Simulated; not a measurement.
GaBO3

Input file:

```
crystal:
  lattice:
    - [2.2548643226, 1.3018465237, 4.604751462]
    - [-2.2548643226, 1.3018465237, 4.604751462]
    - [0.0, -2.6036930473, 4.604751462]
  atoms:
    - { symbol: Ga, position: [0.0, 0.0, 0.0] }
    - { symbol: Ga, position: [0.5, 0.5, 0.5] }
    - { symbol: B, position: [0.25, 0.25, 0.25] }
    - { symbol: B, position: [0.75, 0.75, 0.75] }
    - { symbol: O, position: [0.5513235641, 0.25, 0.9486764359] }
    - { symbol: O, position: [0.9486764359, 0.5513235641, 0.25] }
    - { symbol: O, position: [0.25, 0.9486764359, 0.5513235641] }
    - { symbol: O, position: [0.4486764359, 0.75, 0.0513235641] }
    - { symbol: O, position: [0.0513235641, 0.4486764359, 0.75] }
    - { symbol: O, position: [0.75, 0.0513235641, 0.4486764359] }
basis:
  ecutwfc: 420
kpoints:
  mp_grid: { grid: [6, 6, 6] }
hamiltonian:
  xc: pbe
scf:
  occupations: { method: gaussian, width: 0.02 }
output:
  forces: true
  stress: true
  eigenvalues: true
  write_density: true
  write_potential: true
  elf: true
  volumetric_format: npy
relax:
  adjacent_minimum: "off"
  f_tol: 0.01
  max_steps: 30
  cell: { stress_tol: 0.1, fix: [volume] }
```

Run with:

```sh
dft run input.yaml --threads 2 --pin off --max-ram 5120MiB --backend cpu --events-out ev --progress --plain --runs-dir out
```

Below, planes, directions and counts refer to the conventional cell (a = 4.52 Å, b = 4.52 Å, c = 13.72 Å, α = 90.00°, β = 90.00°, γ = 120.00°).

The fields are those of the run's last geometry, not of the input's.

Space group R-3c; changed on purpose from its base cell (volume × 0.91, shape and atoms relaxed); computed pressure about 21 GPa in this cell.

All numbers below come from an electronic-structure code, DFT PBE, scalar-relativistic, plane waves, PAW.

Core electrons are frozen (PAW), and the valence fields are smoothed inside the atomic spheres.

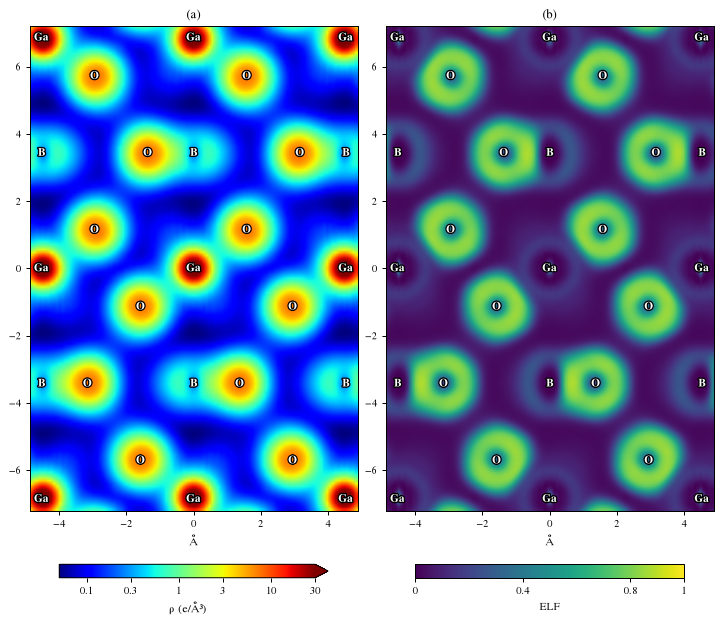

Figure 1. (a) valence electron density; (b) electron localisation function on the (100) plane of the conventional cell.

Read the bonding off the picture.

The section cuts through Ga, B and O sites.
B–O (1.37 Å): ρ at the midpoint is about 2.1 e/Å³; the ELF peaks at about 0.90 between the atoms, as expected for a shared but strongly polarised pair.
Ga–O (1.95 Å): the density is about 0.64 e/Å³ at the midpoint; the ELF peaks at about 0.85 in the valence shell of O, 0.6 Å from its nucleus, and is about 0.30 at the midpoint.
Between the atoms the lowest density in this plane is 0.05 e/Å³.
The features right at Ga lie inside the PAW spheres, where the map follows smoothed inner orbitals and isn't to be read closely.

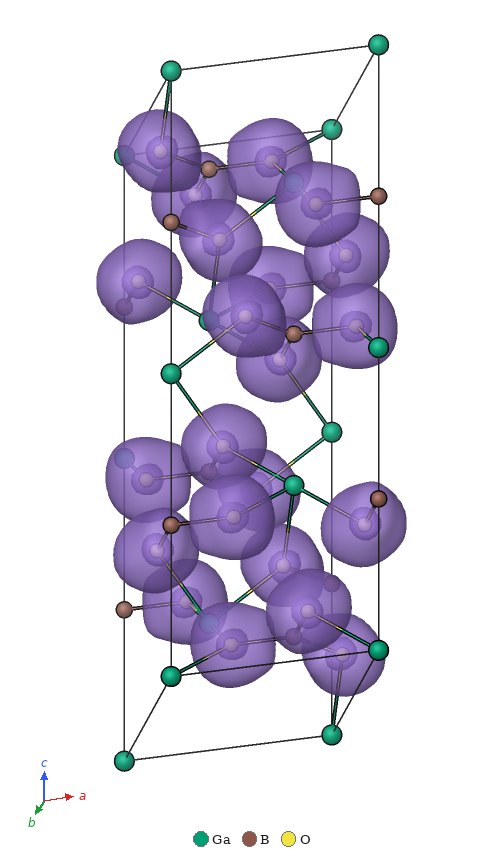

Figure 2. Isosurface of the electron localisation function at 0.65 (purple), seen at an oblique angle. Core shells and regions of very low density are left out. Sticks mark near contacts.

Identify the bonds, lone pairs and shells in this picture.

At this value the surface marks out 18 regions on O in which the atom's valence shell and bonds are merged, counted in one cell of 30 atoms. Any copies at cell faces, edges or corners count once.

Does the calculation make it a metal, or give it a gap?

It is gapped, with a Kohn–Sham gap of 5.0 eV on the k-point mesh, an upper bound to the gap of this method.

Timing: the PBE fixed-volume relaxation behind this (10 atoms in its input) needed 21 s of wall time on 2 threads (processor not recorded). The program was a development build.
